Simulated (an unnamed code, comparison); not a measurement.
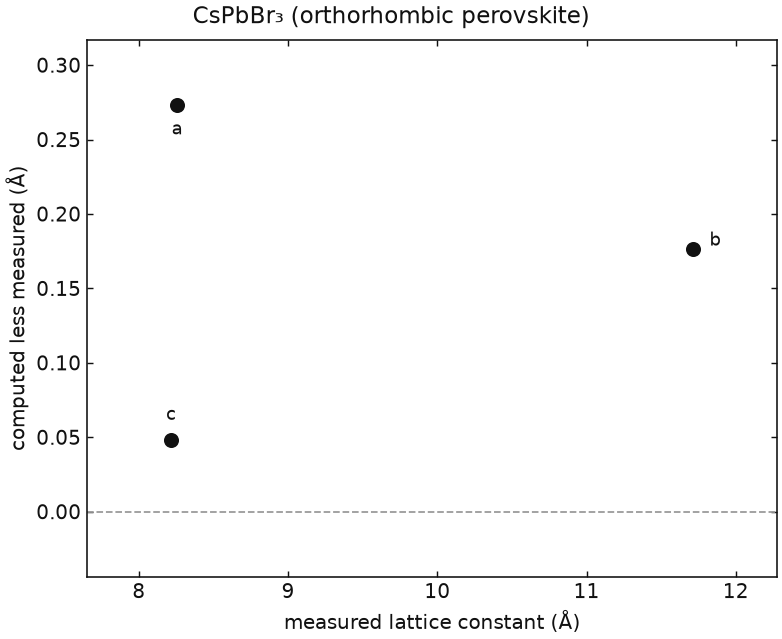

The figure shows the comparison of calculated and measured values of the lattice constant for CsPbBr₃ (orthorhombic perovskite), space group Pnma (No. 62). The deviations are plotted against the measured values.

Computed with the unnamed code: density functional and related methods for the ideal system with static nuclei, beside a published experiment.

measurement temperature 300 K; method PBE; wave cutoff 420 eV; k mesh 4x4x4.

The measurement: powder X-ray diffraction; powder.

How well does the calculation follow the measurement?

Answer. The mean deviation, computed less measured, is 0.17 Å and the mean absolute deviation 0.17 Å; every computed value is too high.

Which value is missed most?

Answer. The largest miss is that of a: 8.53 computed against 8.26 Å measured.

Notes kept with the whole set of runs made for this paper; some concern runs or levels that aren't shown here:
- Cells, moduli and phonons were computed without spin-orbit coupling.

Run times: 5 of the runs behind this (unnamed code; inputs of 20 atoms) took 1.8 to 3.2 min of wall time each (median 2.5 min), on 8 threads of Intel Xeon 6975P-C (Granite Rapids) or Intel Xeon at 2.7 GHz. The hosts were shared with other jobs. The unnamed code was a development build.
